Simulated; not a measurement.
System: YZn.

```
CELL_PARAMETERS angstrom
3.47438 0.00000 0.00000
0.00000 3.47438 0.00000
0.00000 0.00000 3.47438
ATOMIC_POSITIONS crystal
Y 0.00000 0.00000 0.00000
Zn 0.50000 0.50000 0.50000
```

Space group Pm-3m; computed without spin polarisation.

These are results of an electronic-structure code, DFT LDA, scalar-relativistic, plane waves, PAW, not measurements.

### What can the converged valence pseudo-density and electron localisation function tell about the bonding?

Y–Zn (3.01 Å): the density is about 0.16 e/Å³ at the midpoint; the ELF is about 0.20 at the midpoint; no shared electron pair shows on this line.

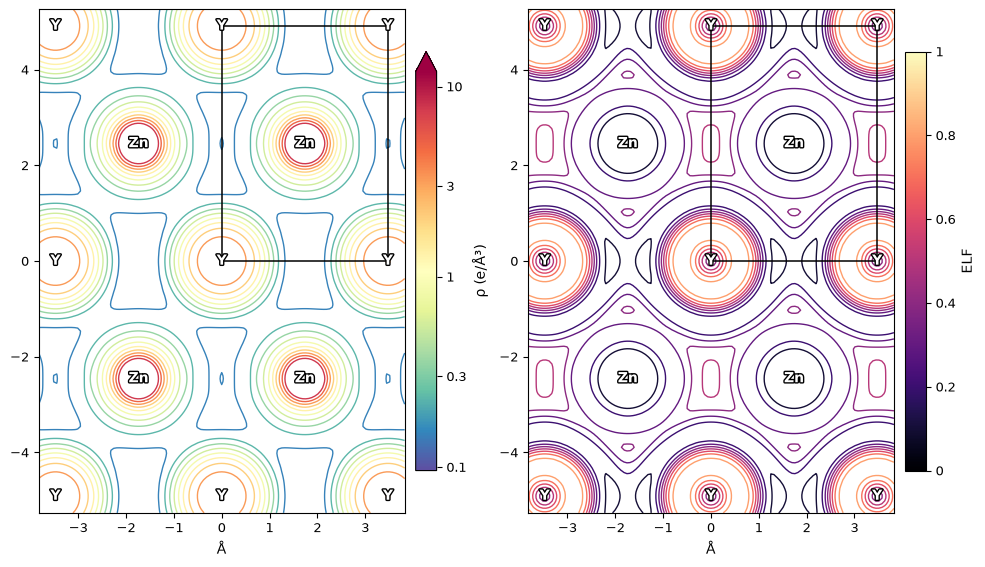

Computed valence pseudo-density and electron localisation function on the (011) plane of the conventional cell, in this order. 

The density is the valence pseudo-density of a PAW calculation; it isn't the true density close to the nuclei.

The LDA cell relaxation behind this (2 atoms in its input) took 12 s on one thread of Intel Xeon Platinum 8488C (Sapphire Rapids). The host was shared, and the program was a development build.
